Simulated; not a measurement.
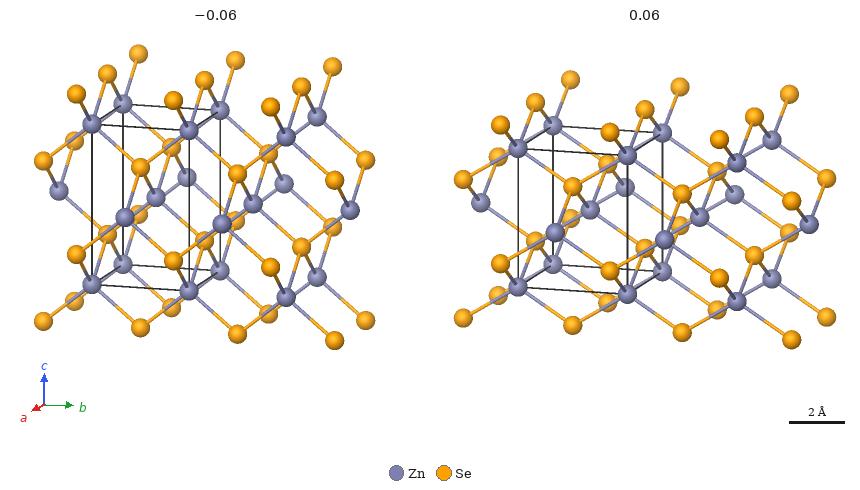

Solid ZnSe (set up in F-43m), under biaxial strain in the a–b plane (c relaxed, atoms fixed by symmetry), with energies (extrapolated to zero smearing) counted from the relaxed crystal, which is the row at zero; the cubic crystal is set up in a tetragonal cell with a = a(cubic)/√2 and c = a(cubic). The picture shows the first and the last member. Style: ball-and-stick. Shown: the cell of the calculation, repeated 1 × 2 × 1 with one cell outlined, slightly off an axis.

Computed with an electronic-structure code: DFT PBEsol, scalar-relativistic, plane waves, PAW. Set-up: plane-wave cutoff 420 eV; k-point mesh 8 × 8 × 6; occupations gaussian; smearing width 0.02 eV; no spin polarisation; force threshold 0.008 eV/Å.

```csv
strain,energy (meV/atom),a (Å),c (Å),band gap (eV)
−0.06,45.49,3.744,6.022,1.18
−0.04,19.37,3.824,5.895,1.22
−0.02,4.66,3.904,5.765,1.24
0.0,0.00,3.983,5.633,1.24
0.02,4.16,4.063,5.496,1.07
0.04,?,?,?,?
0.06,34.46,4.222,5.207,0.78
```

One row is withheld. What does the calculation give there?

Answer. A parabola through three neighbouring rows (0.0, 0.02, 0.06) gives, with Lagrange weights, (−0.3333)(0.00) + (1.0000)(4.16) + (0.3333)(34.46) = 15.65 meV/atom. The calculation gives 16.00 meV/atom (a = 4.143 Å, c = 5.354 Å). The estimate is 0.35 meV/atom too low. For the gap a parabola through the rows 0.0, 0.02, 0.06 gives 0.92 eV, and the calculation 0.92 eV (semilocal gaps, lower than measured ones as a rule). From the first member to the last: Se–Zn 2.402 → 2.480 Å.

The whole series:

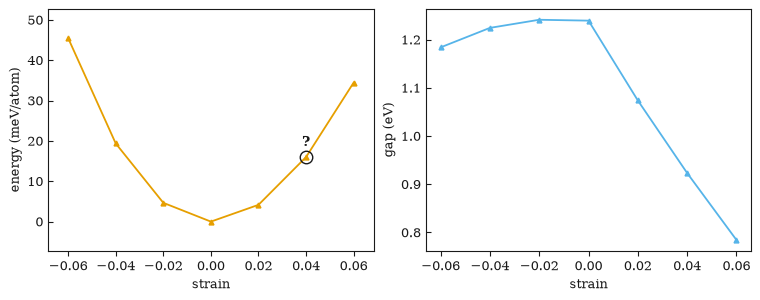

Wall-clock times with 4 atoms in the input, where recorded: PBEsol single point, 9 s; PBEsol cell relaxation (6 runs), 39 to 54 s each. They ran on one thread of Intel Xeon 6975P-C (Granite Rapids). Launch command: `dft run input.yaml --threads 1 --pin off --max-ram 2560MiB --backend cpu --events-out ev --progress --plain --runs-dir out`. Each time covers all that its run computed. The hosts were shared, so the times are rough. The program was a development build.
